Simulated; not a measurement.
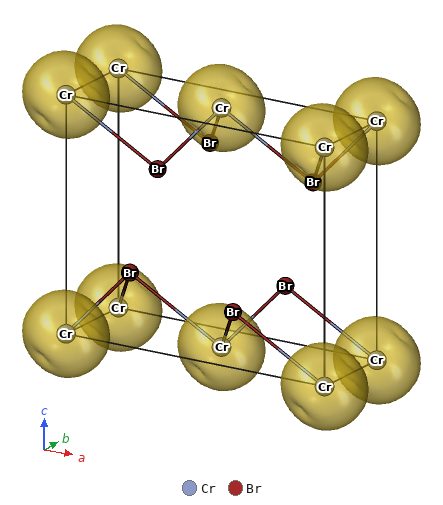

CrBr2. Isosurfaces of the spin density (up minus down) at +0.1 (yellow) and −0.1 e/Å³ (cyan), seen at an oblique angle. Sticks mark near contacts.

Space group C2/m; a structure from a database of computed crystals, not necessarily the ambient phase; Hubbard U of 6 eV on Cr d only; spin-polarised.

All numbers below come from DFT, PBEsol+U, PAW with the program's default frozen-core files, scalar-relativistic.

The density is the valence pseudo-density of a PAW calculation; it isn't the true density close to the nuclei.

Question: Which atoms carry the moments, and with what signs?

Answer: The spin density sits on Cr: +3.6 μB (×2) in one cell of 6 atoms, with smaller moments on other sites: Br (up to −0.08 μB): parallel moments, as they must be, since the calculation's own cell holds one magnetic site. The cell of the calculation (3 atoms) carries 4.0 μB of net spin moment. Only one sign reaches the isovalue.

Time and hardware: the run behind this (3 atoms in its input) needed 90 s (wall time) on 2 threads of Arm Neoverse V2, with a peak memory of 2 GiB. The host was shared with other jobs. The program was a development build.
